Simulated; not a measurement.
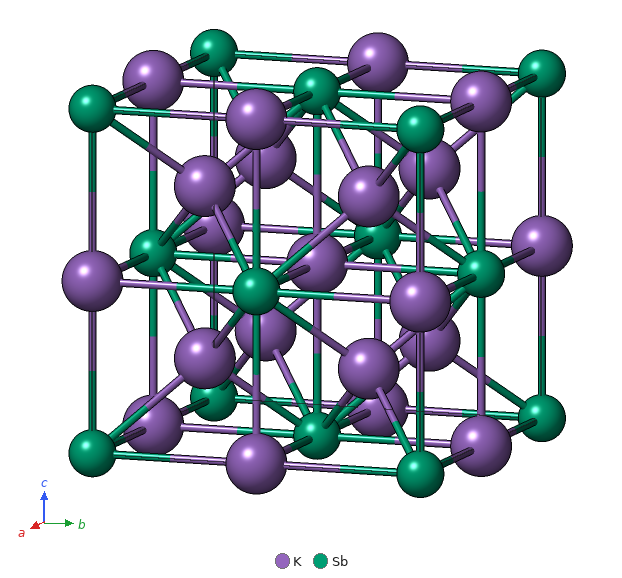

Shown here is a ball-and-stick view of the crystal, taken slightly off an axis. The conventional unit cell is outlined; an atom on or near a face, edge or corner is repeated at each equivalent position.

Contacts drawn as bonds: K–Sb up to 4.45 Å (cut-off distances).

The composition is K$_{3}$Sb.

**To which structure type does it belong?**

D0₃ (BiF₃ or Fe₃Al type).

**In how many dimensions do the bonds extend?**

The bonds build a three-dimensional framework.

Origin of the cell: a structure listed in the Materials Project. Earlier steps of the study may have refined or changed the cell and positions. It was run through an electronic-structure code as a DFT input.

Time and hardware: the run behind this (4 atoms in its input) took 25 s of wall time on one thread (processor not recorded). The program was a development build.
